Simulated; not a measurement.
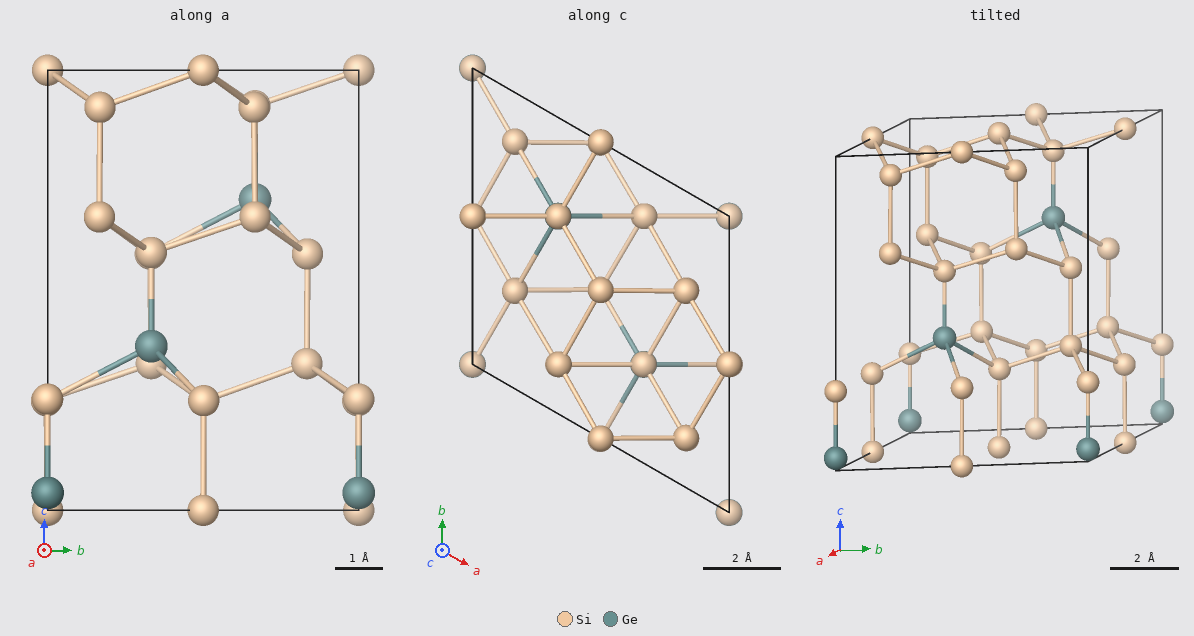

Structure drawing (ball-and-stick), viewed along the a axis, along the c axis and slightly off an axis. The conventional unit cell is outlined; an atom on or near a face, edge or corner is repeated at each equivalent position.

Unit-cell dimensions: a = 7.729 Å, b = 7.729 Å, c = 9.466 Å, α = 90.00°, β = 90.00°, γ = 120.00°.

Connected in the drawing: Ge–Si up to 3.00 Å, Si–Si up to 2.58 Å (cut-off distances).

**What is the formula unit?**

Si₇Ge. The cell holds 21 Si, 3 Ge, counting shared atoms by their share.

**What lattice type does the structure have?**

Rhombohedral (trigonal R) lattice; the crystal system is trigonal.

**What is the coordination of Ge?**

Four Si in a distorted tetrahedral arrangement at about 2.0 to 2.5 Å.

Starting structure: a structure listed in the Materials Project. The cell was then strained or its atoms displaced on purpose. It was the input of a calculation with the program.

At this level of theory the cell isn't at rest (force components up to 4.9 eV/Å), so its distances can differ from those at equilibrium, the more so the softer the solid.

Cost: the r2SCAN single point behind this (8 atoms in its input) took 7.3 s of wall time on 2 threads of Intel Xeon 6975P-C (Granite Rapids), with a peak memory of 0.69 GiB. Launch command: `dft run input.yaml --threads 2 --pin off --max-ram 5120MiB --backend cpu --events-out ev --progress --plain --runs-dir out`. The host was shared with other jobs. The program was a development build.
